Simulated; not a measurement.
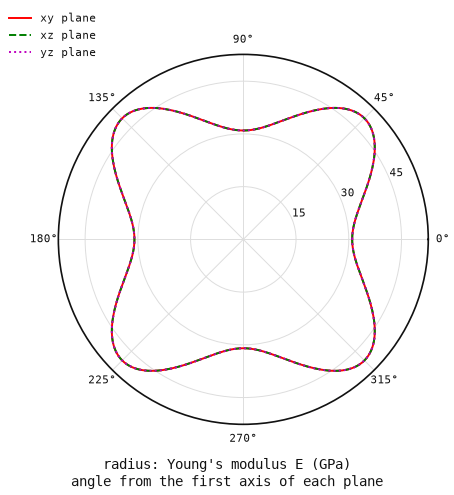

The picture above shows the Young's modulus as a function of direction in the xy, xz and yz planes.

How it was computed, with an electronic-structure code: plane-wave DFT, no spin polarisation; elastic constants in Voigt order on the axes of the given cell. Level: LDA.

For which of these solids was it computed?
A. CdSe, P6_3mc (No. 186), 28.1 Å³/atom
B. CuI, F-43m (No. 216), 27.9 Å³/atom
C. GaAs, F-43m (No. 216), 22.6 Å³/atom

Answer. B, CuI: E along x, y, z: 31, 31, 31 GPa. The others give: CdSe, E along x, y, z: 48.2, 48.2, 63.4 GPa; GaAs, E along x, y, z: 82.6, 82.6, 82.6 GPa.

For CuI, limits of the calculation: cell stressed by over 3 GPa.

Cost: 3 timed runs behind this (LDA elastic-constant; inputs of 2 to 4 atoms) took 11 s to 2.4 min of wall time each, on 2 threads of various Arm Neoverse and Intel Xeon processors. The hosts were shared, and the program was a development build.
